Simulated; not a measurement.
A periodic structure is given below.

```
CELL_PARAMETERS angstrom
3.18693 0.00000 0.00000
0.00000 3.18693 0.00000
0.00000 0.00000 4.86756
ATOMIC_POSITIONS crystal
Ga 0.00000 0.00000 0.00000
N 0.00000 0.50000 0.25000
Ga 0.50000 0.50000 0.50000
N 0.50000 0.00000 0.75000
```

> Work out the structure from the coordinates.

It has the composition GaN. The symmetry is that of I-4m2 (No. 119), on a body-centred tetragonal lattice. Content of the cell: 2 Ga, 2 N (Z = 2). The polyhedra are GaN4 tetrahedra; they share corners. Ga bonds to four N in a tetrahedral arrangement at 2.00 Å. N is surrounded by four Ga in a tetrahedral arrangement at 2.00 Å. The bonds build a three-dimensional framework.

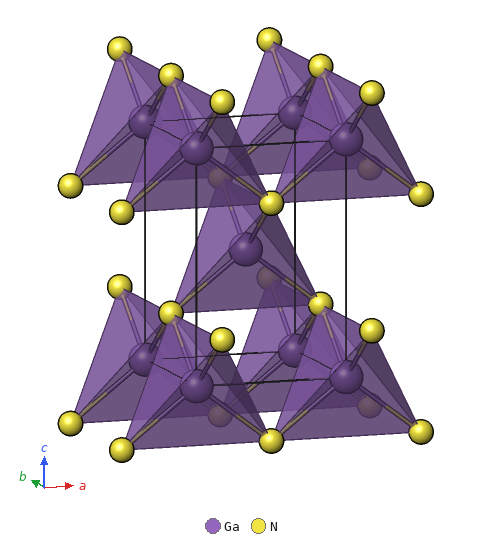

Shown here is a polyhedral view of the crystal, taken slightly off an axis. Lines trace the edges of the conventional unit cell. A few atoms beyond the faces are included.

Source of the structure: a structure listed in the Materials Project. The cell was then strained or its atoms displaced on purpose. It was run through an electronic-structure code as a DFT input.

At this level of theory the cell isn't at rest (stretched, at -13 GPa), so its distances can differ from those at equilibrium, the more so the softer the solid.

Time and hardware: the PBEsol single point behind this (2 atoms in its input) took 3 s (wall time) on one thread (processor not recorded). The program was a development build.
